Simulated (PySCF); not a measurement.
## Run report: Si, single-point calculation

The run: single-point calculation of Si (1 atom in the cell). Method and program: Kohn-Sham DFT of a periodic cell in Gaussian orbitals, PBEsol, DZVP-MOLOPT-SR/GTH-PBE, no spin polarisation (PySCF 2.14.0).

The structure derives from a Materials Project entry. Its volume is 0.94 times that of the source entry. It belongs to a series of runs on one base structure; here: volume scaled by 0.94.

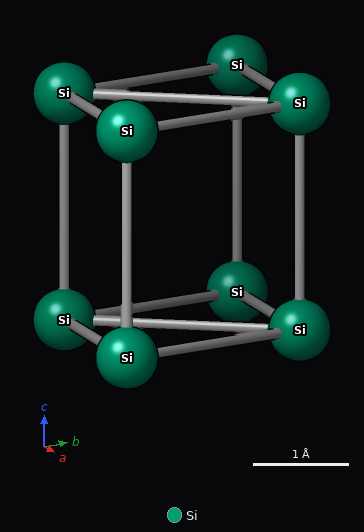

The structure (ball-and-stick view of the cell of the calculation, seen slightly off an axis). An atom can appear more than once, as a periodic image.

Input file:
```python
import json
import numpy as np
from pyscf.pbc import gto, scf, dft, df

cell = gto.Cell()
cell.a = '''
  2.5670473388    0.0000000000    0.0000000000
 -1.2835236694    2.2231282081    0.0000000000
  0.0000000000    0.0000000000    2.4160064996'''
cell.atom = '''
Si   0.0000000000    0.0000000000    0.0000000000'''
cell.unit = 'A'
cell.basis = 'DZVP-MOLOPT-SR-GTH-q4'
cell.pseudo = 'GTH-PBE-q4'
cell.ke_cutoff = 50  # hartree
cell.exp_to_discard = 0.02
cell.precision = 1e-08
cell.space_group_symmetry = True
cell.symmorphic = False
cell.max_memory = 2940  # MB
cell.verbose = 4
cell.build()

res = {}
kpts = cell.make_kpts([12, 12, 11], space_group_symmetry=True, time_reversal_symmetry=True)
cell.space_group_symmetry = False  # the mesh holds the operations; no search on the supercells of the integral code
mf = dft.KRKS(cell, kpts, xc='pbesol')
mf = mf.multigrid_numint()
mf = mf.smearing(sigma=0.00183747, method='fermi')  # hartree
mf.conv_tol = 1e-07
mf.max_cycle = 60

mf.kernel()
res.update(converged=bool(mf.converged), e_tot=mf.e_tot, nelec=cell.nelectron, nao=cell.nao, mesh=list(map(int, cell.mesh)), a=cell.lattice_vectors().tolist(), coords=cell.atom_coords().tolist(),
           mo_energy=[np.real(x).tolist() for x in mf.mo_energy], mo_occ=[np.real(x).tolist() for x in mf.mo_occ])
res.update(e_free=mf.e_free, e_zero=mf.e_zero)
res.update(kpts=kpts.kpts_scaled_ibz.tolist(), weights=kpts.weights_ibz.tolist())
res['parts'] = {k: float(np.real(v)) for k, v in mf.scf_summary.items() if np.isscalar(v)}
json.dump(res, open('results.json', 'w'))
if not mf.converged:
    raise SystemExit('SCF not converged')

print('levels (eV)')
for i, kp in enumerate(res['kpts'][:40]):
    print('k %7.4f %7.4f %7.4f  ' % tuple(kp), ' '.join('%.3f' % (x * 27.211386) for x in res['mo_energy'][i][:7]))

mf = mf.to_khf()  # unfold to the whole mesh
kpts = mf.kpts
# Mulliken populations
dm, s = np.asarray(mf.make_rdm1()), np.asarray(mf.get_ovlp())
sites = cell.aoslice_by_atom()[:, 2:]
tot = np.einsum('kij,kji->i', dm, s).real / len(kpts)
res['mulliken'] = [cell.atom_charge(i) - tot[a0:a1].sum() for i, (a0, a1) in enumerate(sites)]
print('Mulliken charges', np.round(res['mulliken'], 5))
res['done'] = True
json.dump(res, open('results.json', 'w'))
```

Machine: 2 threads of Intel Xeon @ 2.50GHz (Skylake/Cascade Lake), 189 GiB of memory available, shared host.

Command:
```bash
OMP_NUM_THREADS=2 python -u run.py > log
```

Log:
```
Discarded 0 diffused primitive functions, 0 contracted functions

PySCF version 2.14.0

[INPUT] verbose = 4
[INPUT] num. atoms = 1
[INPUT] num. electrons = 4
[INPUT] charge = 0
[INPUT] spin (= nelec alpha-beta = 2S) = 0
[INPUT] symmetry False subgroup None
[INPUT] Mole.unit = A
[INPUT] Symbol           X                Y                Z      unit          X                Y                Z       unit  Magmom
[INPUT]  1 Si     0.000000000000   0.000000000000   0.000000000000 AA    0.000000000000   0.000000000000   0.000000000000 Bohr   0.0

nuclear repulsion = -5.05016855813559
number of shells = 3
number of NR pGTOs = 36
number of NR cGTOs = 13
basis = DZVP-MOLOPT-SR-GTH-q4
ecp = {}
lattice vectors  a1 [4.851016419, 0.000000000, 0.000000000]
                 a2 [-2.425508210, 4.201103453, 0.000000000]
                 a3 [0.000000000, 0.000000000, 4.565590599]
dimension = 3
low_dim_ft_type = None
Cell volume = 93.045
exp_to_discard = 0.02
rcut = 26.387083439391 (nimgs = [7 7 6])
precision = 1e-08
pseudo = GTH-PBE-q4
ke_cutoff = 50
    = [17 17 17] mesh (4913 PWs)
[Cell] Point group symbol:  6/mmm
time reversal: False
k-points in IBZ                         weights
  0:  0.000000,  0.000000,  0.000000    1/1584
  1:  0.000000,  0.000000,  0.545455    2/1584
  2:  0.000000,  0.000000,  0.636364    2/1584
  3:  0.000000,  0.000000,  0.727273    2/1584
  4:  0.000000,  0.000000,  0.818182    2/1584
  5:  0.000000,  0.000000,  0.909091    2/1584
  6:  0.500000,  0.500000,  0.000000    3/1584
  7:  0.500000,  0.500000,  0.545455    6/1584
  8:  0.500000,  0.500000,  0.636364    6/1584
  9:  0.500000,  0.500000,  0.727273    6/1584
 10:  0.500000,  0.500000,  0.818182    6/1584
 11:  0.500000,  0.500000,  0.909091    6/1584
 12:  0.583333,  0.416667,  0.000000    6/1584
 13:  0.583333,  0.416667,  0.545455    12/1584
 14:  0.583333,  0.416667,  0.636364    12/1584
 15:  0.583333,  0.416667,  0.727273    12/1584
 16:  0.583333,  0.416667,  0.818182    12/1584
 17:  0.583333,  0.416667,  0.909091    12/1584
 18:  0.666667,  0.333333,  0.000000    6/1584
 19:  0.666667,  0.333333,  0.545455    12/1584
 20:  0.666667,  0.333333,  0.636364    12/1584
 21:  0.666667,  0.333333,  0.727273    12/1584
 22:  0.666667,  0.333333,  0.818182    12/1584
 23:  0.666667,  0.333333,  0.909091    12/1584
 24:  0.666667,  0.666667,  0.000000    2/1584
 25:  0.666667,  0.666667,  0.545455    4/1584
 26:  0.666667,  0.666667,  0.636364    4/1584
 27:  0.666667,  0.666667,  0.727273    4/1584
 28:  0.666667,  0.666667,  0.818182    4/1584
 29:  0.666667,  0.666667,  0.909091    4/1584
 30:  0.750000,  0.250000,  0.000000    6/1584
 31:  0.750000,  0.250000,  0.545455    12/1584
 32:  0.750000,  0.250000,  0.636364    12/1584
 33:  0.750000,  0.250000,  0.727273    12/1584
 34:  0.750000,  0.250000,  0.818182    12/1584
 35:  0.750000,  0.250000,  0.909091    12/1584
 36:  0.750000,  0.666667,  0.000000    12/1584
 37:  0.750000,  0.666667,  0.545455    24/1584
 38:  0.750000,  0.666667,  0.636364    24/1584
 39:  0.750000,  0.666667,  0.727273    24/1584
 40:  0.750000,  0.666667,  0.818182    24/1584
 41:  0.750000,  0.666667,  0.909091    24/1584
 42:  0.750000,  0.750000,  0.000000    6/1584
 43:  0.750000,  0.750000,  0.545455    12/1584
 44:  0.750000,  0.750000,  0.636364    12/1584
 45:  0.750000,  0.750000,  0.727273    12/1584
 46:  0.750000,  0.750000,  0.818182    12/1584
 47:  0.750000,  0.750000,  0.909091    12/1584
 48:  0.833333,  0.166667,  0.000000    6/1584
 49:  0.833333,  0.166667,  0.545455    12/1584
 50:  0.833333,  0.166667,  0.636364    12/1584
 51:  0.833333,  0.166667,  0.727273    12/1584
 52:  0.833333,  0.166667,  0.818182    12/1584
 53:  0.833333,  0.166667,  0.909091    12/1584
 54:  0.833333,  0.583333,  0.000000    6/1584
 55:  0.833333,  0.583333,  0.545455    12/1584
 56:  0.833333,  0.583333,  0.636364    12/1584
 57:  0.833333,  0.583333,  0.727273    12/1584
 58:  0.833333,  0.583333,  0.818182    12/1584
 59:  0.833333,  0.583333,  0.909091    12/1584
 60:  0.833333,  0.666667,  0.000000    12/1584
 61:  0.833333,  0.666667,  0.545455    24/1584
 62:  0.833333,  0.666667,  0.636364    24/1584
 63:  0.833333,  0.666667,  0.727273    24/1584
 64:  0.833333,  0.666667,  0.818182    24/1584
 65:  0.833333,  0.666667,  0.909091    24/1584
 66:  0.833333,  0.750000,  0.000000    12/1584
 67:  0.833333,  0.750000,  0.545455    24/1584
 68:  0.833333,  0.750000,  0.636364    24/1584
 69:  0.833333,  0.750000,  0.727273    24/1584
 70:  0.833333,  0.750000,  0.818182    24/1584
 71:  0.833333,  0.750000,  0.909091    24/1584
 72:  0.833333,  0.833333,  0.000000    6/1584
 73:  0.833333,  0.833333,  0.545455    12/1584
 74:  0.833333,  0.833333,  0.636364    12/1584
 75:  0.833333,  0.833333,  0.727273    12/1584
 76:  0.833333,  0.833333,  0.818182    12/1584
 77:  0.833333,  0.833333,  0.909091    12/1584
 78:  0.916667,  0.083333,  0.000000    6/1584
 79:  0.916667,  0.083333,  0.545455    12/1584
 80:  0.916667,  0.083333,  0.636364    12/1584
 81:  0.916667,  0.083333,  0.727273    12/1584
 82:  0.916667,  0.083333,  0.818182    12/1584
 83:  0.916667,  0.083333,  0.909091    12/1584
 84:  0.916667,  0.583333,  0.000000    12/1584
 85:  0.916667,  0.583333,  0.545455    24/1584
 86:  0.916667,  0.583333,  0.636364    24/1584
 87:  0.916667,  0.583333,  0.727273    24/1584
 88:  0.916667,  0.583333,  0.818182    24/1584
 89:  0.916667,  0.583333,  0.909091    24/1584
 90:  0.916667,  0.666667,  0.000000    12/1584
 91:  0.916667,  0.666667,  0.545455    24/1584
 92:  0.916667,  0.666667,  0.636364    24/1584
 93:  0.916667,  0.666667,  0.727273    24/1584
 94:  0.916667,  0.666667,  0.818182    24/1584
 95:  0.916667,  0.666667,  0.909091    24/1584
 96:  0.916667,  0.750000,  0.000000    12/1584
 97:  0.916667,  0.750000,  0.545455    24/1584
 98:  0.916667,  0.750000,  0.636364    24/1584
 99:  0.916667,  0.750000,  0.727273    24/1584
100:  0.916667,  0.750000,  0.818182    24/1584
101:  0.916667,  0.750000,  0.909091    24/1584
102:  0.916667,  0.833333,  0.000000    12/1584
103:  0.916667,  0.833333,  0.545455    24/1584
104:  0.916667,  0.833333,  0.636364    24/1584
105:  0.916667,  0.833333,  0.727273    24/1584
106:  0.916667,  0.833333,  0.818182    24/1584
107:  0.916667,  0.833333,  0.909091    24/1584
108:  0.916667,  0.916667,  0.000000    6/1584
109:  0.916667,  0.916667,  0.545455    12/1584
110:  0.916667,  0.916667,  0.636364    12/1584
111:  0.916667,  0.916667,  0.727273    12/1584
112:  0.916667,  0.916667,  0.818182    12/1584
113:  0.916667,  0.916667,  0.909091    12/1584

******** <class 'pyscf.pbc.scf.smearing.SmearingKsymAdaptedKRKS'> ********
method = SmearingKsymAdaptedKRKS
initial guess = minao
damping factor = 0
level_shift factor = 0
DIIS = <class 'pyscf.scf.diis.CDIIS'>
diis_start_cycle = 1
diis_space = 8
diis_damp = 0
SCF conv_tol = 1e-07
SCF conv_tol_grad = None
SCF max_cycles = 60
direct_scf = True
direct_scf_tol = 1e-13

******** PBC SCF flags ********
N kpts (BZ) = 1584
N kpts (IBZ) = 114
Exchange divergence treatment (exxdiv) = ewald
    madelung (= occupied orbital energy shift) = 0.05406177362931397
    Total energy shift due to Ewald probe charge = -1/2 * Nelec*madelung = -0.108123547259
DF object = <pyscf.pbc.df.fft.FFTDF object>
XC functionals = pbesol
small_rho_cutoff = 0
Uniform grid, mesh = [17 17 17]
Set gradient conv threshold to 0.000316228
nelec by numeric integration = 3.999999999999999
init E= -3.98499378063267
    sigma = 0.00183747  Optimized mu = 0.416162401966  entropy = 0.0637248210906
nelec by numeric integration = 4.000000000013942
    Total E(T) = -3.91874085993871  Free energy = -3.91885795238572  E0 = -3.91879940616222
cycle= 1 E= -3.91874085993871  delta_E= 0.0663  |g|= 0.216  |ddm|=   20
    sigma = 0.00183747  Optimized mu = 0.409766095867  entropy = 0.059059878395
nelec by numeric integration = 4.000000000013678
    Total E(T) = -3.91902236319006  Free energy = -3.91913088394482  E0 = -3.91907662356744
cycle= 2 E= -3.91902236319006  delta_E= -0.000282  |g|= 0.0305  |ddm|= 1.55
    sigma = 0.00183747  Optimized mu = 0.410665676367  entropy = 0.0601897932756
nelec by numeric integration = 4.000000000013704
    Total E(T) = -3.91902840411499  Free energy = -3.91913900105444  E0 = -3.91908370258471
cycle= 3 E= -3.91902840411499  delta_E= -6.04e-06  |g|= 0.0024  |ddm|= 0.246
    sigma = 0.00183747  Optimized mu = 0.410637387362  entropy = 0.0600734047315
nelec by numeric integration = 4.000000000013699
    Total E(T) = -3.91902868931301  Free energy = -3.919139072392  E0 = -3.91908388085251
cycle= 4 E= -3.91902868931301  delta_E= -2.85e-07  |g|= 0.000103  |ddm|= 0.0183
    sigma = 0.00183747  Optimized mu = 0.410637139533  entropy = 0.0600774885179
nelec by numeric integration = 4.000000000013704
    Total E(T) = -3.91902868192509  Free energy = -3.91913907250791  E0 = -3.9190838772165
cycle= 5 E= -3.91902868192509  delta_E= 7.39e-09  |g|= 1.24e-07  |ddm|= 0.000645
    sigma = 0.00183747  Optimized mu = 0.410637140111  entropy = 0.0600774806087
```

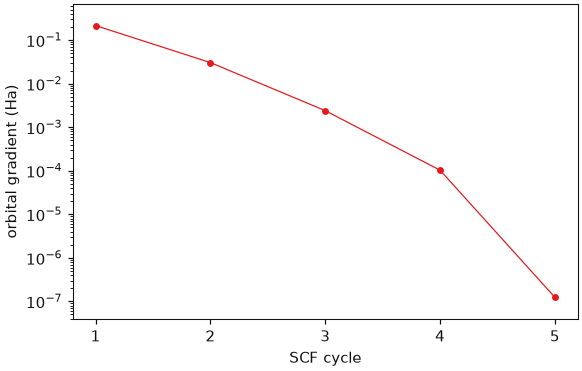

Convergence of the self-consistent field: orbital gradient against the SCF cycle. The residual falls at every step.

```
nelec by numeric integration = 4.000000000013705
    Total E(T) = -3.9190286819396  Free energy = -3.91913907250789  E0 = -3.91908387722375
Extra cycle  E= -3.9190286819396  delta_E= -1.45e-11  |g|= 3.2e-08  |ddm|= 1.28e-06
converged SCF energy = -3.9190286819396
levels (eV)
k  0.0000  0.0000  0.0000   -3.576 19.125 19.775 22.461 22.461 24.770 24.770
k  0.0000  0.0000  0.5455   1.187 4.021 26.077 26.077 27.298 27.298 29.553
k  0.0000  0.0000  0.6364   -0.411 6.354 24.966 24.966 26.856 26.856 31.185
k  0.0000  0.0000  0.7273   -1.778 9.184 23.887 23.887 26.156 26.156 29.722
k  0.0000  0.0000  0.8182   -2.775 12.347 23.094 23.094 25.452 25.452 26.759
k  0.0000  0.0000  0.9091   -3.378 15.749 22.619 22.619 23.360 24.950 24.950
k  0.5000  0.5000  0.0000   3.363 3.879 16.756 18.070 25.277 28.303 30.135
k  0.5000  0.5000  0.5455   7.854 8.241 10.342 12.781 20.601 24.677 25.553
k  0.5000  0.5000  0.6364   6.531 6.705 12.619 14.964 19.462 23.742 27.441
k  0.5000  0.5000  0.7273   5.160 5.523 14.999 18.215 18.310 22.689 30.043
k  0.5000  0.5000  0.8182   4.166 4.619 17.010 17.450 22.120 22.443 32.875
k  0.5000  0.5000  0.9091   3.564 4.065 16.929 17.923 23.779 26.129 32.051
k  0.5833  0.4167  0.0000   1.435 6.173 16.931 18.263 24.179 29.450 29.561
k  0.5833  0.4167  0.5455   6.080 8.428 11.166 14.393 20.763 24.918 25.769
k  0.5833  0.4167  0.6364   4.529 8.817 11.663 16.613 19.634 24.060 27.635
k  0.5833  0.4167  0.7273   3.199 7.801 14.061 18.485 19.371 23.263 30.220
k  0.5833  0.4167  0.8182   2.224 6.913 16.560 17.625 21.172 24.514 33.039
k  0.5833  0.4167  0.9091   1.633 6.359 17.105 17.996 22.618 27.704 31.499
k  0.6667  0.3333  0.0000   -0.354 9.061 17.459 18.813 22.615 27.983 31.709
k  0.6667  0.3333  0.5455   4.355 6.995 13.865 17.338 21.249 25.610 26.389
k  0.6667  0.3333  0.6364   2.775 9.088 12.693 19.377 20.149 24.976 28.190
k  0.6667  0.3333  0.7273   1.428 10.245 13.031 19.011 21.193 24.973 30.718
k  0.6667  0.3333  0.8182   0.443 9.718 15.582 18.153 21.377 27.195 33.496
k  0.6667  0.3333  0.9091   -0.154 9.230 17.633 18.018 21.610 30.101 30.213
k  0.6667  0.6667  0.0000   5.534 6.199 6.199 26.257 28.160 31.053 31.053
k  0.6667  0.6667  0.5455   9.886 10.102 10.102 13.280 15.836 15.836 35.441
k  0.6667  0.6667  0.6364   8.537 8.996 8.996 15.266 18.049 18.049 35.027
k  0.6667  0.6667  0.7273   7.265 7.831 7.831 17.806 21.336 21.336 34.410
k  0.6667  0.6667  0.8182   6.311 6.935 6.935 20.650 25.198 25.198 33.826
k  0.6667  0.6667  0.9091   5.727 6.385 6.385 23.711 29.042 29.042 30.903
k  0.7500  0.2500  0.0000   -1.760 12.276 18.345 19.600 21.359 26.631 32.385
k  0.7500  0.2500  0.5455   2.981 5.718 17.055 20.733 22.067 26.629 27.311
k  0.7500  0.2500  0.6364   1.390 7.991 15.781 21.010 22.347 26.380 28.999
k  0.7500  0.2500  0.7273   0.033 10.584 14.736 19.891 22.992 27.395 31.377
k  0.7500  0.2500  0.8182   -0.958 12.360 15.128 19.038 22.427 29.863 32.390
k  0.7500  0.2500  0.9091   -1.559 12.374 17.701 18.519 21.797 28.729 32.447
k  0.7500  0.6667  0.0000   3.791 6.176 8.519 25.793 27.261 30.031 31.207
k  0.7500  0.6667  0.5455   8.286 9.764 11.171 13.901 14.928 18.318 33.056
k  0.7500  0.6667  0.6364   6.812 8.969 11.002 14.617 17.222 20.532 32.523
k  0.7500  0.6667  0.7273   5.521 7.819 10.074 17.018 20.406 23.721 31.728
Mulliken charges [-0.]
```

Results in brief:

- outcome: converged
- space group (tolerance 0.01 Å): P6/mmm (191)
- electrons treated: 4
- free energy: −106.6452 eV
- total energy: −106.6422 eV
- Fermi energy: 11.174 eV
- gap on the k-point mesh: none (metallic)
- wall time: 2 min (CPU time 3.5 min)
- peak memory: 1.7 GiB
